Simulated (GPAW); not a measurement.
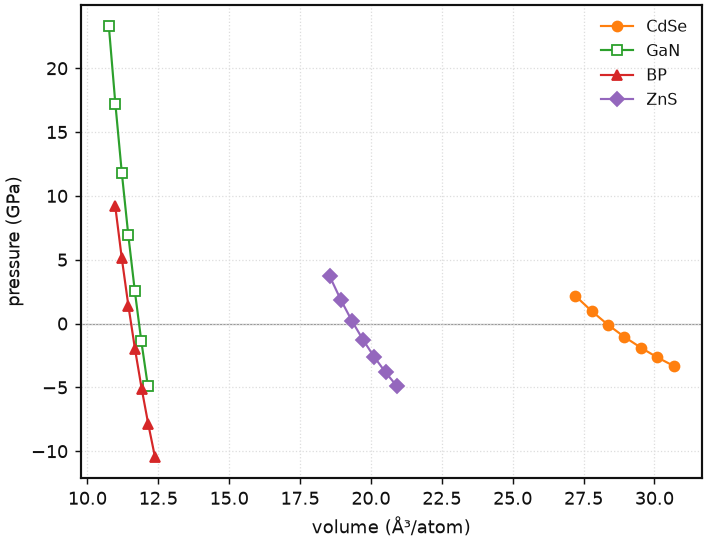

The figure shows the pressure against volume, with one curve for each compound, for BP, CdSe, GaN and ZnS (all in space group F-43m (No. 216)).

Computed with GPAW 26.7.0: PAW DFT in plane waves, on a grid or in atomic orbitals, no spin polarisation; energies at scaled volumes of the given cell, shape and fractions fixed, counted from the fit's minimum, third-order Birch-Murnaghan fit. Level: AM05.

- occupations: Fermi–Dirac
- smearing width: 0.05 eV
- potentials: PAW data sets made by gpaw setup for the functional

Settings that differ: CdSe: wave cutoff 600 eV, k mesh 6×6×6; GaN: wave cutoff 800 eV, k mesh 10×10×10; BP: wave cutoff 800 eV, k mesh 10×10×10; ZnS: wave cutoff 600 eV, k mesh 7×7×7.

Give the values behind the plot as a table.

CdSe:
| volume (Å³/atom) | pressure (GPa) |
| --- | --- |
| 27.21 | 2.18 |
| 27.78 | 0.98 |
| 28.36 | −0.10 |
| 28.94 | −1.05 |
| 29.52 | −1.89 |
| 30.10 | −2.65 |
| 30.68 | −3.32 |

GaN:
| volume (Å³/atom) | pressure (GPa) |
| --- | --- |
| 10.76 | 23.29 |
| 10.99 | 17.23 |
| 11.21 | 11.79 |
| 11.44 | 6.91 |
| 11.67 | 2.55 |
| 11.90 | −1.37 |
| 12.13 | −4.87 |

BP:
| volume (Å³/atom) | pressure (GPa) |
| --- | --- |
| 10.98 | 9.22 |
| 11.21 | 5.10 |
| 11.45 | 1.36 |
| 11.68 | −2.03 |
| 11.92 | −5.11 |
| 12.15 | −7.90 |
| 12.38 | −10.44 |

ZnS:
| volume (Å³/atom) | pressure (GPa) |
| --- | --- |
| 18.54 | 3.72 |
| 18.94 | 1.86 |
| 19.33 | 0.20 |
| 19.73 | −1.29 |
| 20.12 | −2.63 |
| 20.52 | −3.82 |
| 20.91 | −4.89 |

Run times: 4 timed runs behind this (AM05 equation of state; inputs of 2 atoms) took 58 s to 2.6 min of wall time each, on one thread of various AMD EPYC and Arm Neoverse processors. The hosts were shared with other jobs.
